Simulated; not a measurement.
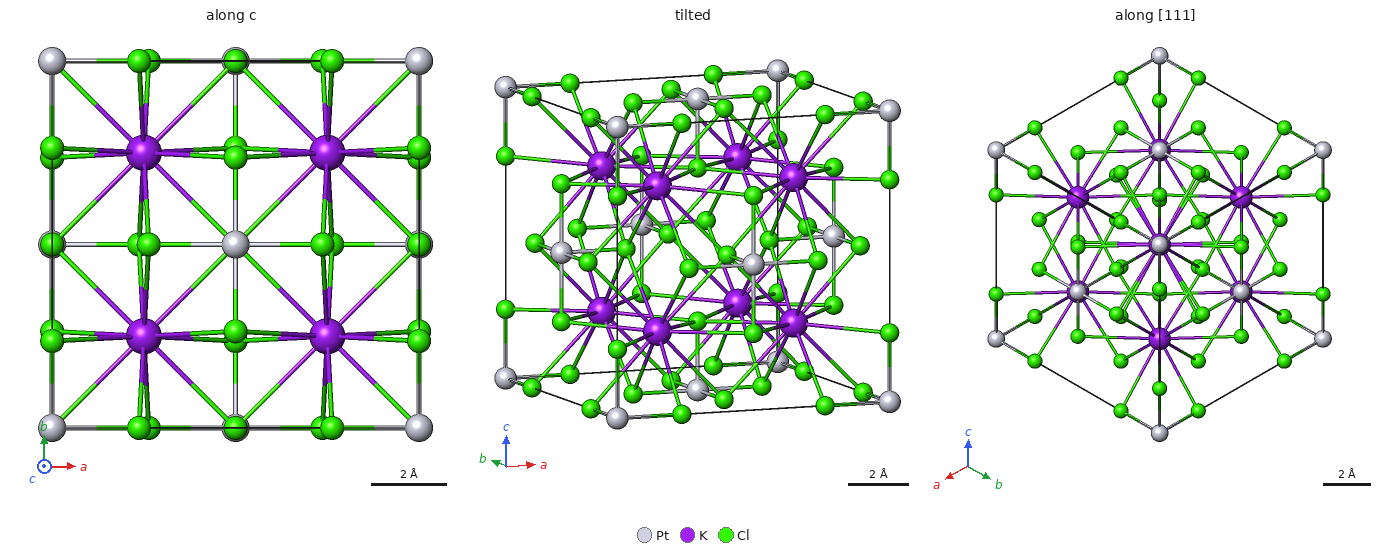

Ball-and-stick drawing of the structure, looking along the c axis, slightly off an axis and along [111]. The wireframe shows the conventional unit cell.

Treated as bonds: Cl–K up to 3.96 Å, Cl–Pt up to 2.94 Å (cut-off distances).

The composition is K2PtCl6.

**How many neighbours does Cl have, and of what kind?**

Four K and one Pt in a distorted square pyramidal arrangement (about 3.5 Å to K, 2.3 Å to Pt).

**What lies around K?**

Twelve Cl in a cuboctahedral arrangement at about 3.5 Å.

**Does the bonding give isolated units, chains, sheets or a framework?**

With all bonds counted the structure is a three-dimensional framework. Leaving out the bonds to K, what remains is separate PtCl6 groups.

Provenance: a measured structure from the Crystallography Open Database, scaled to 103.2 % of the listed volume; not relaxed. A calculation with the program used it as input.

Run time: the run behind this (9 atoms in its input) took 80 s on one thread (processor not recorded). The program was a development build.
